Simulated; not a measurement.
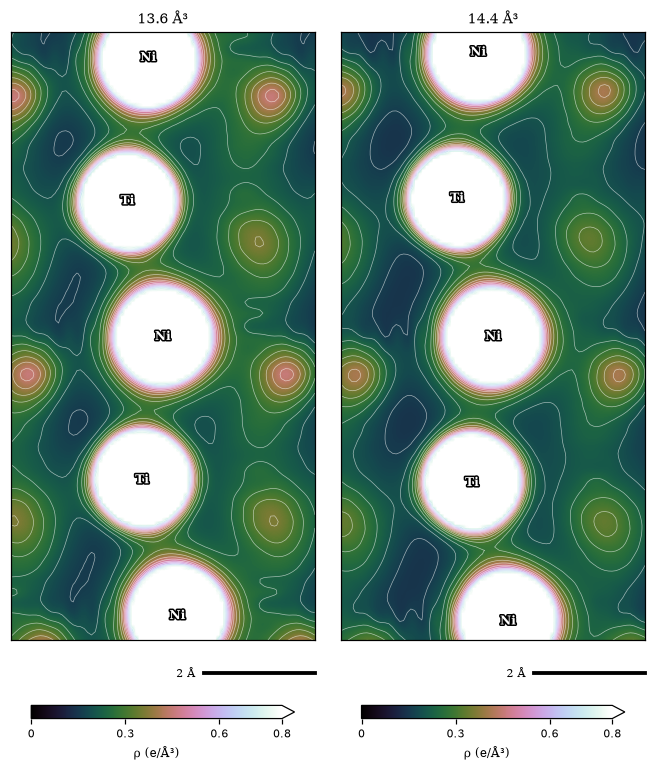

TiNi. The valence charge density (pseudo) of cells scaled evenly to different volumes (given per atom above each panel), on the (110) plane of each (indices in the axes of the cell below), at one length scale and on one colour scale.

A structure from a database of computed crystals, not necessarily the ambient phase; the program warned that a starting moment wasn't kept; spin-polarised, but the moments vanished.

Method: Kohn-Sham DFT of a periodic cell, LDA, built-in PAW.

The density is the valence pseudo-density of a PAW calculation; it isn't the true density close to the nuclei.

The largest cell:

```
Ni Ti
1.0
     2.85480    0.00000    0.00000
    -0.00133    4.25290    0.00000
    -0.46072   -0.00924    4.74024
Ni Ti
2 2
Direct
  0.02096 0.24946 0.17805
  0.97904 0.75054 0.82195
  0.56461 0.74955 0.28832
  0.43539 0.25045 0.71168
```

| volume (Å³/atom) | Ti–Ni contact in the plane (Å) | ρ at its midpoint (e/Å³) | pressure (GPa) | 
| --- | --- | --- | --- |
| 13.57 | 2.525 | 0.314 | −11.9 | 
| 13.85 | 2.541 | ? | ? | 
| 14.39 | 2.574 | 0.288 | −18.9 | 

Question: What values belong in the row with question marks?

Answer: Over the known rows ln ρ falls by 1.76 per Å of Ti–Ni distance (the line through the two), which gives 0.305 e/Å³ at 2.541 Å; the calculation gives 0.305 e/Å³. For the pressure, a straight line in volume between the neighbouring rows gives −14.3 GPa; the calculation gives −14.5.

Timing: 3 timed runs behind this (LDA single point; inputs of 4 atoms) took 38 to 41 s of wall time each, on 2 threads of Arm Neoverse V2. Launch command: `dft run input.yaml --threads 2 --pin off --max-ram 5632MiB --backend cpu --events-out ev --progress --plain --runs-dir out`. The hosts were shared, so the times are rough. The program was a development build.
